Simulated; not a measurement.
# Geometry relaxation, with input and output: SiO$_{2}$ (part 1 of 3)

The run: geometry relaxation of SiO$_{2}$ (P6₃22, 12 atoms in the cell). Method and program: DFT LDA, scalar-relativistic, plane waves, PAW, no spin polarisation.

The structure derives from a Materials Project entry. It belongs to a series of runs on one base structure; here: biaxial strain in the a-b plane, c and atoms relaxed: -3.0 %.

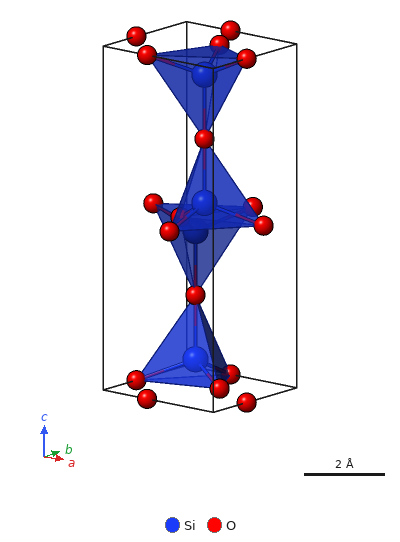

*The structure as given in the input (polyhedral view of the cell of the calculation, seen at an oblique angle; polyhedra are completed across the faces of the cell). An atom can appear more than once, as a periodic image.*

**Key numbers**

- outcome: converged
- space group (tolerance 0.01 Å): P6₃22 (182)
- electrons treated: 64
- free energy: −6890.6247 eV
- Fermi energy: 3.655 eV
- gap on the k-point mesh: 5.47 eV
- pressure: 1.13 GPa
- final volume: 176.12 Å³
- largest force (length of the vector) at the end: under 0.001 eV/Å
- final cell: a = 4.865 Å, b = 4.865 Å, c = 8.594 Å, α = 90.00°, β = 90.00°, γ = 120.00°
- hardware: 2 threads of Oxide Virtual Turin-like (Zen 5), 32 GiB of memory available, shared host
- wall time: 41 s (CPU time 80 s)
- peak memory: 0.51 GiB

**Input**
```yaml
crystal:
  lattice:
    - [4.864554798, 0.0, 0.0]
    - [-2.432277399, 4.2128280332, 0.0]
    - [0.0, 0.0, 8.6931504028]
  atoms:
    - { symbol: Si, position: [0.6666666667, 0.3333333333, 0.936466392] }
    - { symbol: Si, position: [0.6666666667, 0.3333333333, 0.563533608] }
    - { symbol: Si, position: [0.3333333333, 0.6666666667, 0.063533608] }
    - { symbol: Si, position: [0.3333333333, 0.6666666667, 0.436466392] }
    - { symbol: O, position: [0.0, 0.3986082431, 0.0] }
    - { symbol: O, position: [0.3986082431, 0.3986082431, 0.5] }
    - { symbol: O, position: [0.6013917569, 0.0, 0.5] }
    - { symbol: O, position: [0.6013917569, 0.6013917569, 0.0] }
    - { symbol: O, position: [0.0, 0.6013917569, 0.5] }
    - { symbol: O, position: [0.6666666667, 0.3333333333, 0.75] }
    - { symbol: O, position: [0.3333333333, 0.6666666667, 0.25] }
    - { symbol: O, position: [0.3986082431, 0.0, 0.0] }
basis:
  ecutwfc: 420
kpoints:
  mp_grid: { grid: [6, 6, 4] }
hamiltonian:
  xc: lda
scf:
  occupations: { method: gaussian, width: 0.02 }
output:
  forces: true
  stress: true
  eigenvalues: true
  write_density: true
  write_potential: true
  elf: true
  volumetric_format: npy
relax:
  adjacent_minimum: "off"
  f_tol: 0.008
  max_steps: 40
  cell: { stress_tol: 0.015, fix: [a, b, gamma] }
```

Run as:
```bash
dft run input.yaml --threads 2 --pin off --max-ram 5120MiB --backend cpu --events-out ev --progress --plain --runs-dir out
```

**Output**
```
Engine: dft, x86_64-unknown-linux-gnu
Pseudopotentials: kind: paw
Pseudopotential: Si, paw, valence charge 4, recommended cutoff 420 eV (normal), Si.paw
Pseudopotential: O, paw, valence charge 6, recommended cutoff 420 eV (normal), O.paw
Functional definition: SPW92
  exchange = slater_x
  correlation = pw_c
Crystal: 12 atoms, lattice volume = 178.153 Å³
Basis set: ecut = 420 eV, 3479 PW (Γ)
Bands: 44, of which v1, the nominal top of the filled ones, is band 32 counted from 1 (31 counted from 0)
Symmetry: 12 space group operations
Space group: P6322 (ITA 182), of the structure as read, at distance tolerance 5.6e-5 Å
k-points: 21 of 144 (time reversal used)
Non-local potential: Si, projectors of the file, l = 0: 2, l = 1: 2, l = 2: 2
Non-local potential: O, projectors of the file, l = 0: 2, l = 1: 2, l = 2: 1
PAW form: soft (Blöchl's): semilocal exchange-correlation on the pseudo side does not see the compensation charge
PAW frozen core: Si, regenerated for the run's functional, and the local potential with it (the file was generated under x = pbe(κ = 0.804, μ = 0.2195149727645171), c = pbe(β = 0.06672455060314922))
PAW frozen core: O, regenerated for the run's functional, and the local potential with it (the file was generated under x = pbe(κ = 0.804, μ = 0.2195149727645171), c = pbe(β = 0.06672455060314922))
PAW one-centre angular grid: Si, 110 points (default); XC on 64 Gauss nodes
PAW one-centre angular grid: O, 110 points (default); XC on 64 Gauss nodes
Initial density: superposition of atomic densities (neutral atoms: chi_scale 0, normalization atom), corrected by the library's trained network
Initial wavefunctions: pseudopotential atomic-orbital guess
Functional: x = slater, c = lda
SCF iter   1: F=—  HF=-6890.570067 eV  |F-HF|=—  |Δ(HF+E_count)|=         —  Δρ=1.21e-2  dr2=2.30e-1  ethr=1.77e-3  ⟨swp⟩=7.9  Hψ=4953  notcnv=0  defer=18
preconditioner: auto → Resta (q_TF=auto, 2.300 Å⁻¹)  ε∞=2.8  [insulator: Δε(μ)=5.310 eV  Ē_g=16.445 eV  σ=0.020 eV  W_gap=1.00  n_scr=36 (ndim 8)  ℏωp=22.3 eV  f_vac=0.258  D(μ)=0.00/eV (n_scr^D=0)  ε∞_Penn≈2.8]
SCF iter   2: F=—  HF=-6890.504095 eV  |F-HF|=—  |Δ(HF+E_count)|=   6.60e-2  Δρ=3.22e-3  dr2=5.86e-3  ethr=3.59e-4  ⟨swp⟩=2.6  Hψ=1766  notcnv=0  defer=103
SCF iter   3: F=—  HF=-6890.502411 eV  |F-HF|=—  |Δ(HF+E_count)|=   1.68e-3  Δρ=1.43e-3  dr2=1.97e-3  ethr=9.15e-6  ⟨swp⟩=2.9  Hψ=1566  notcnv=0  defer=103
SCF iter   4: F=—  HF=-6890.501856 eV  |F-HF|=—  |Δ(HF+E_count)|=   5.56e-4  Δρ=4.89e-4  dr2=3.00e-4  ethr=3.08e-6  ⟨swp⟩=1.1  Hψ=874  notcnv=0  defer=103
SCF iter   5: F=—  HF=-6890.501790 eV  |F-HF|=—  |Δ(HF+E_count)|=   6.56e-5  Δρ=8.78e-5  dr2=2.37e-5  ethr=4.68e-7  ⟨swp⟩=2.0  Hψ=1278  notcnv=0  defer=103
SCF iter   6: F=—  HF=-6890.501710 eV  |F-HF|=—  |Δ(HF+E_count)|=   8.02e-5  Δρ=1.73e-5  dr2=9.61e-7  ethr=3.70e-8  ⟨swp⟩=2.5  Hψ=1345  notcnv=0  defer=103
SCF iter   7: F=-6890.501711 eV  HF=-6890.501711 eV  |F-HF|=6.46e-8  |Δ(HF+E_count)|=   1.45e-6  Δρ=3.07e-6  dr2=2.42e-8  ethr=1.56e-10  ⟨swp⟩=17.3  Hψ=7547  notcnv=0
SCF 1 converged in 7 iterations: F = -6890.501711 eV  dr2 = 2.42e-8
  greatest PAW one-centre occupation: 0.860 electrons in one spin orbital (limit 2), on the O atom at site 7 (counted from 0), in its partial waves of l = 0
relax step   1: F+E_penalty+E_count = -6890.50171135 eV  Δ(F+E_penalty+E_count) = +0.000e0 eV  max|allowed force component| = 1.280e0 eV/Å  Δτ_max = 0.0000 Å  P = +3.260 GPa  Ω = 178.153 Å³  fix = [a, b, gamma]  reactions: a +6.913, b +6.913 GPa  (7 SCF iters, dr2 threshold 1.00e-7 eV, accepted)
Crystal: 12 atoms, lattice volume = 177.615 Å³
Basis set: ecut = 420 eV, 3455 PW (Γ)
Initial density: handed on by an earlier stage of this run
Initial wavefunctions: those handed on with the density
iter 1 solved again at ethr=6.93e-6 eV; its pass at ethr=3.10e-3 eV (dr2=4.43e-3 eV) is discarded
SCF iter   1: F=—  HF=-6890.561047 eV  |F-HF|=—  |Δ(HF+E_count)|=         —  Δρ=2.02e-3  dr2=4.63e-3  ethr=6.93e-6  ⟨swp⟩=3.2  Hψ=4340  notcnv=0
preconditioner: auto → Resta (q_TF=auto, 2.301 Å⁻¹)  ε∞=2.8  [insulator: Δε(μ)=5.500 eV  Ē_g=16.571 eV  σ=0.020 eV  W_gap=1.00  n_scr=36 (ndim 8)  ℏωp=22.3 eV  f_vac=0.246  D(μ)=0.00/eV (n_scr^D=0)  ε∞_Penn≈2.8]
SCF iter   2: F=—  HF=-6890.559648 eV  |F-HF|=—  |Δ(HF+E_count)|=   1.40e-3  Δρ=7.53e-4  dr2=8.29e-4  ethr=6.93e-6  ⟨swp⟩=2.1  Hψ=1707  notcnv=0
SCF iter   3: F=—  HF=-6890.559300 eV  |F-HF|=—  |Δ(HF+E_count)|=   3.49e-4  Δρ=3.66e-4  dr2=1.99e-4  ethr=1.30e-6  ⟨swp⟩=2.7  Hψ=1416  notcnv=0
SCF iter   4: F=—  HF=-6890.559239 eV  |F-HF|=—  |Δ(HF+E_count)|=   6.02e-5  Δρ=5.52e-5  dr2=8.90e-6  ethr=3.10e-7  ⟨swp⟩=2.4  Hψ=1586  notcnv=0
SCF iter   5: F=-6890.559241 eV  HF=-6890.559241 eV  |F-HF|=9.19e-8  |Δ(HF+E_count)|=   1.08e-6  Δρ=1.67e-5  dr2=4.96e-7  ethr=1.87e-9  ⟨swp⟩=13.0  Hψ=7745  notcnv=0
SCF 2 converged in 5 iterations: F = -6890.559241 eV  dr2 = 4.96e-7
  greatest PAW one-centre occupation: 0.859 electrons in one spin orbital (limit 2), on the O atom at site 11 (counted from 0), in its partial waves of l = 0
relax step   2: F+E_penalty+E_count = -6890.55924060 eV  Δ(F+E_penalty+E_count) = -5.753e-2 eV  max|allowed force component| = 7.852e-1 eV/Å  Δτ_max = 0.0091 Å  P = +3.119 GPa  Ω = 177.615 Å³  energy of the carried Pulay correction = +2.384e-3 eV  fix = [a, b, gamma]  reactions: a +5.833, b +5.833 GPa  (5 SCF iters, dr2 threshold 1.20e-6 eV, accepted)
Crystal: 12 atoms, lattice volume = 176.848 Å³
Basis set: ecut = 420 eV, 3443 PW (Γ)
iter 1 solved again at ethr=4.71e-5 eV; its pass at ethr=3.10e-3 eV (dr2=3.02e-2 eV) is discarded
SCF iter   1: F=—  HF=-6890.631804 eV  |F-HF|=—  |Δ(HF+E_count)|=         —  Δρ=5.09e-3  dr2=3.07e-2  ethr=4.71e-5  ⟨swp⟩=3.3  Hψ=4626  notcnv=0
preconditioner: auto → Resta (q_TF=auto, 2.303 Å⁻¹)  ε∞=2.8  [insulator: Δε(μ)=5.467 eV  Ē_g=16.502 eV  σ=0.020 eV  W_gap=1.00  n_scr=36 (ndim 8)  ℏωp=22.3 eV  f_vac=0.241  D(μ)=0.00/eV (n_scr^D=0)  ε∞_Penn≈2.8]
SCF iter   2: F=—  HF=-6890.621841 eV  |F-HF|=—  |Δ(HF+E_count)|=   9.96e-3  Δρ=2.00e-3  dr2=5.90e-3  ethr=4.71e-5  ⟨swp⟩=2.9  Hψ=1694  notcnv=0
SCF iter   3: F=—  HF=-6890.619834 eV  |F-HF|=—  |Δ(HF+E_count)|=   2.01e-3  Δρ=9.37e-4  dr2=1.10e-3  ethr=9.21e-6  ⟨swp⟩=2.0  Hψ=1604  notcnv=0
SCF iter   4: F=—  HF=-6890.619427 eV  |F-HF|=—  |Δ(HF+E_count)|=   4.07e-4  Δρ=1.85e-4  dr2=6.38e-5  ethr=1.72e-6  ⟨swp⟩=2.0  Hψ=1430  notcnv=0
SCF iter   5: F=—  HF=-6890.619428 eV  |F-HF|=—  |Δ(HF+E_count)|=   1.50e-6  Δρ=5.73e-5  dr2=4.98e-6  ethr=9.96e-8  ⟨swp⟩=2.1  Hψ=1553  notcnv=0
SCF iter   6: F=-6890.619428 eV  HF=-6890.619429 eV  |F-HF|=5.40e-7  |Δ(HF+E_count)|=   3.45e-7  Δρ=2.99e-5  dr2=1.18e-6  ethr=1.87e-9  ⟨swp⟩=12.9  Hψ=7655  notcnv=0
SCF 3 converged in 6 iterations: F = -6890.619428 eV  dr2 = 1.18e-6
  greatest PAW one-centre occupation: 0.858 electrons in one spin orbital (limit 2), on the O atom at site 6 (counted from 0), in its partial waves of l = 0
relax step   3: F+E_penalty+E_count = -6890.61942824 eV  Δ(F+E_penalty+E_count) = -6.019e-2 eV  max|allowed force component| = 2.782e-1 eV/Å  Δτ_max = 0.0295 Å  P = +1.826 GPa  Ω = 176.848 Å³  energy of the carried Pulay correction = +5.791e-3 eV  fix = [a, b, gamma]  reactions: a +2.523, b +2.523 GPa  (6 SCF iters, dr2 threshold 1.20e-6 eV, accepted)
Crystal: 12 atoms, lattice volume = 176.064 Å³
Basis set: ecut = 420 eV, 3431 PW (Γ)
iter 1 solved again at ethr=5.41e-6 eV; its pass at ethr=3.10e-3 eV (dr2=3.47e-3 eV) is discarded
SCF iter   1: F=—  HF=-6890.633206 eV  |F-HF|=—  |Δ(HF+E_count)|=         —  Δρ=1.61e-3  dr2=3.83e-3  ethr=5.41e-6  ⟨swp⟩=4.0  Hψ=4775  notcnv=0
preconditioner: auto → Resta (q_TF=auto, 2.305 Å⁻¹)  ε∞=2.8  [insulator: Δε(μ)=5.481 eV  Ē_g=16.516 eV  σ=0.020 eV  W_gap=1.00  n_scr=36 (ndim 8)  ℏωp=22.4 eV  f_vac=0.237  D(μ)=0.00/eV (n_scr^D=0)  ε∞_Penn≈2.8]
SCF iter   2: F=—  HF=-6890.632043 eV  |F-HF|=—  |Δ(HF+E_count)|=   1.16e-3  Δρ=8.65e-4  dr2=1.05e-3  ethr=5.41e-6  ⟨swp⟩=2.0  Hψ=1428  notcnv=0
SCF iter   3: F=—  HF=-6890.631584 eV  |F-HF|=—  |Δ(HF+E_count)|=   4.58e-4  Δρ=3.35e-4  dr2=1.68e-4  ethr=1.64e-6  ⟨swp⟩=2.0  Hψ=1434  notcnv=0
SCF iter   4: F=—  HF=-6890.631539 eV  |F-HF|=—  |Δ(HF+E_count)|=   4.50e-5  Δρ=7.05e-5  dr2=8.65e-6  ethr=2.63e-7  ⟨swp⟩=2.0  Hψ=1528  notcnv=0
SCF iter   5: F=-6890.631540 eV  HF=-6890.631540 eV  |F-HF|=2.18e-8  |Δ(HF+E_count)|=   6.71e-7  Δρ=2.38e-5  dr2=1.03e-6  ethr=1.87e-9  ⟨swp⟩=13.3  Hψ=7831  notcnv=0
SCF 4 converged in 5 iterations: F = -6890.631540 eV  dr2 = 1.03e-6
relax step   4: F+E_penalty+E_count = -6890.63154009 eV  Δ(F+E_penalty+E_count) = -1.211e-2 eV  max|allowed force component| = 6.365e-2 eV/Å  Δτ_max = 0.0127 Å  P = +1.782 GPa  Ω = 176.064 Å³  energy of the carried Pulay correction = +9.287e-3 eV  fix = [a, b, gamma]  reactions: a +2.308, b +2.308 GPa  (5 SCF iters, dr2 threshold 1.20e-6 eV, accepted)
Crystal: 12 atoms, lattice volume = 176.300 Å³
iter 1 solved again at ethr=3.51e-6 eV; its pass at ethr=3.10e-3 eV (dr2=2.25e-3 eV) is discarded
SCF iter   1: F=—  HF=-6890.633061 eV  |F-HF|=—  |Δ(HF+E_count)|=         —  Δρ=1.27e-3  dr2=2.26e-3  ethr=3.51e-6  ⟨swp⟩=3.0  Hψ=3768  notcnv=0
preconditioner: auto → Resta (q_TF=auto, 2.304 Å⁻¹)  ε∞=2.8  [insulator: Δε(μ)=5.447 eV  Ē_g=16.467 eV  σ=0.020 eV  W_gap=1.00  n_scr=36 (ndim 8)  ℏωp=22.4 eV  f_vac=0.238  D(μ)=0.00/eV (n_scr^D=0)  ε∞_Penn≈2.8]
SCF iter   2: F=—  HF=-6890.632271 eV  |F-HF|=—  |Δ(HF+E_count)|=   7.90e-4  Δρ=5.05e-4  dr2=4.24e-4  ethr=3.51e-6  ⟨swp⟩=2.8  Hψ=1654  notcnv=0
SCF iter   3: F=—  HF=-6890.632008 eV  |F-HF|=—  |Δ(HF+E_count)|=   2.64e-4  Δρ=1.83e-4  dr2=5.56e-5  ethr=6.62e-7  ⟨swp⟩=2.0  Hψ=1332  notcnv=0
SCF iter   4: F=—  HF=-6890.631990 eV  |F-HF|=—  |Δ(HF+E_count)|=   1.72e-5  Δρ=3.91e-5  dr2=3.27e-6  ethr=8.69e-8  ⟨swp⟩=2.4  Hψ=1461  notcnv=0
SCF iter   5: F=-6890.631991 eV  HF=-6890.631991 eV  |F-HF|=1.33e-8  |Δ(HF+E_count)|=   5.35e-7  Δρ=1.56e-5  dr2=4.13e-7  ethr=1.87e-9  ⟨swp⟩=12.8  Hψ=7534  notcnv=0
SCF 5 converged in 5 iterations: F = -6890.631991 eV  dr2 = 4.13e-7
relax step   5: F+E_penalty+E_count = -6890.63199101 eV  Δ(F+E_penalty+E_count) = -4.509e-4 eV  max|allowed force component| = 1.226e-2 eV/Å  Δτ_max = 0.0079 Å  P = +0.975 GPa  Ω = 176.300 Å³  energy of the carried Pulay correction = +8.233e-3 eV  fix = [a, b, gamma]  reactions: a +1.584, b +1.584 GPa  (5 SCF iters, dr2 threshold 1.20e-6 eV, accepted)
Crystal: 12 atoms, lattice volume = 176.209 Å³
iter 1 solved again at ethr=1.35e-7 eV; its pass at ethr=3.10e-3 eV (dr2=8.64e-5 eV) is discarded
SCF iter   1: F=—  HF=-6890.632543 eV  |F-HF|=—  |Δ(HF+E_count)|=         —  Δρ=2.45e-4  dr2=8.32e-5  ethr=1.35e-7  ⟨swp⟩=2.8  Hψ=3539  notcnv=0
preconditioner: auto → Resta (q_TF=auto, 2.305 Å⁻¹)  ε∞=2.8  [insulator: Δε(μ)=5.468 eV  Ē_g=16.488 eV  σ=0.020 eV  W_gap=1.00  n_scr=36 (ndim 8)  ℏωp=22.4 eV  f_vac=0.237  D(μ)=0.00/eV (n_scr^D=0)  ε∞_Penn≈2.8]
SCF iter   2: F=—  HF=-6890.632514 eV  |F-HF|=—  |Δ(HF+E_count)|=   2.88e-5  Δρ=8.69e-5  dr2=1.19e-5  ethr=1.30e-7  ⟨swp⟩=2.0  Hψ=1434  notcnv=0
SCF iter   3: F=—  HF=-6890.632509 eV  |F-HF|=—  |Δ(HF+E_count)|=   4.65e-6  Δρ=3.26e-5  dr2=1.96e-6  ethr=1.87e-8  ⟨swp⟩=2.5  Hψ=1583  notcnv=0
SCF iter   4: F=-6890.632508 eV  HF=-6890.632508 eV  |F-HF|=3.78e-10  |Δ(HF+E_count)|=   7.16e-7  Δρ=6.15e-6  dr2=8.27e-8  ethr=2.31e-10  ⟨swp⟩=9.1  Hψ=7031  notcnv=0
SCF 6 converged in 4 iterations: F = -6890.632508 eV  dr2 = 8.27e-8
  greatest PAW one-centre occupation: 0.858 electrons in one spin orbital (limit 2), on the O atom at site 11 (counted from 0), in its partial waves of l = 0
relax step   6: F+E_penalty+E_count = -6890.63250849 eV  Δ(F+E_penalty+E_count) = -5.175e-4 eV  max|allowed force component| = 1.532e-4 eV/Å  Δτ_max = 0.0011 Å  P = +1.150 GPa  Ω = 176.209 Å³  energy of the carried Pulay correction = +8.640e-3 eV  fix = [a, b, gamma]  reactions: a +1.724, b +1.724 GPa  (4 SCF iters, dr2 threshold 1.48e-7 eV, accepted)
Initial wavefunctions: pseudopotential atomic-orbital guess (no wavefunctions were taken with the density)
iter 1 solved again at ethr=3.67e-7 eV; its pass at ethr=3.10e-3 eV (dr2=2.35e-4 eV) is discarded
```
